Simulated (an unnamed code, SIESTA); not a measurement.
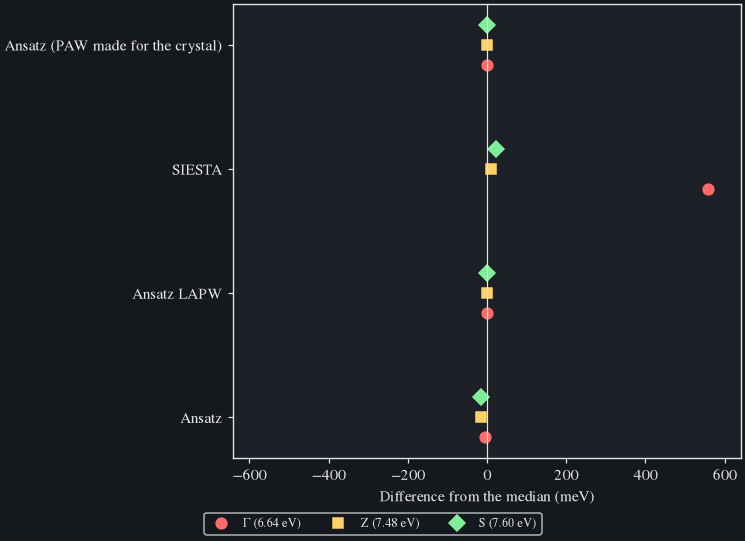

Lowest conduction level at each named k point, counted from the valence-band top at Y, for CO$_{2}$, space group Cmce (No. 64), 6 atoms in the primitive cell; a = 3.56 Å, b = 3.56 Å, c = 6.59 Å, α = 90.00°, β = 90.00°, γ = 84.34°. Four runs by two programs used PBE (no spin polarisation, no spin-orbit coupling) on the same cell and 8×8×4 k mesh. The plot shows each result less the median of the plane-wave and all-electron runs, which the legend gives. In reduced coordinates of the cell that was run, Z is (0, 0, −0.5), S is (0, −0.5, 0) and Y is (−0.5, −0.5, 0).

> How well do the programs agree?

The plane-wave and all-electron programs (unnamed code, the unnamed code (PAW made for the crystal) and unnamed-code LAPW) agree within 17 meV at these points. SIESTA departs by up to +558 meV (at Γ).

```csv
program,kind,valence electrons,Γ (eV),Z (eV),S (eV)
unnamed code,plane waves,32,6.635,7.461,7.588
unnamed-code LAPW,all-electron,–,6.640,7.477,7.603
SIESTA,local basis,32,7.198,7.488,7.625
unnamed code (PAW made for the crystal),all-electron,–,6.640,7.477,7.603
```

Settings. Unnamed-code PAW, 420 eV cutoff, Fermi-Dirac smearing of 0.05 eV (unnamed code). all-electron LAPW, Fermi-Dirac smearing of 0.05 eV (unnamed code). PseudoDojo 0.4 standard (PBE files), DZP (energy shift 0.003 Ry) basis, Fermi-Dirac smearing of 0.05 eV (SIESTA). PAW data sets made for the crystal, fixed occupations (unnamed code).

LDA, GGA and most meta-GGA functionals understate gaps. The cell comes from a database of computed structures, and whether it is the stable form of this composition wasn't checked. SIESTA: the basis of atomic orbitals isn't converged, which shifts gaps and empty levels.

Time and hardware: PBE single point in the unnamed code (6 atoms), 2.7 s on 2 threads; PBE phonon run in the unnamed code, 14 min on 4 threads. The hosts were shared, and the unnamed code was a development build.
